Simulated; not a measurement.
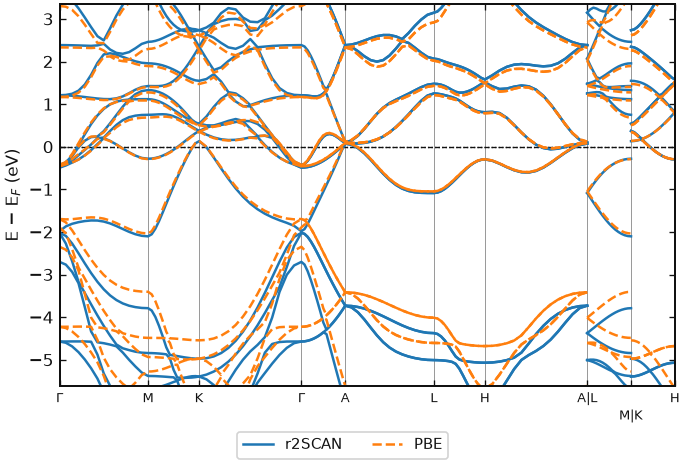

Band structures of NiAs-type TiSe, space group P6_3/mmc, 4 atoms in the cell (a = 3.559 Å, c = 6.220 Å (hexagonal axes)), by two methods on the same cell. Each is counted from its own Fermi level.

### What changes from one method to the other?

Both give a metal. Levels within 1 eV of the Fermi level in either run differ by 0.02 eV on average and by 0.09 eV at most (between Γ and A). Filled levels 1 to 5 eV under it lie 0.30 eV higher on average in PBE than in r2SCAN.

Settings. r2SCAN: built-in PAW, no spin polarisation, no spin-orbit coupling, 9×9×5 k mesh, 500 eV cutoff, Fermi-Dirac smearing of 0.05 eV. PBE: built-in PAW, no spin polarisation, no spin-orbit coupling, 9×9×5 k mesh, 420 eV cutoff, Fermi-Dirac smearing of 0.05 eV.

The cell is at 4 GPa in r2SCAN and 5 GPa in PBE. Spin-orbit coupling is left out, which matters for Se. r2SCAN: the PAW data sets were made with another functional.

Wall time of the runs with 4 atoms in the input: r2SCAN band structure, 5.7 s on 2 threads of Intel Xeon 6975P-C (Granite Rapids); PBE band structure, 7.4 s on one thread of Intel Xeon at 2.3 GHz. This isn't a like-for-like benchmark. The hosts were shared with other jobs. The program was a development build.
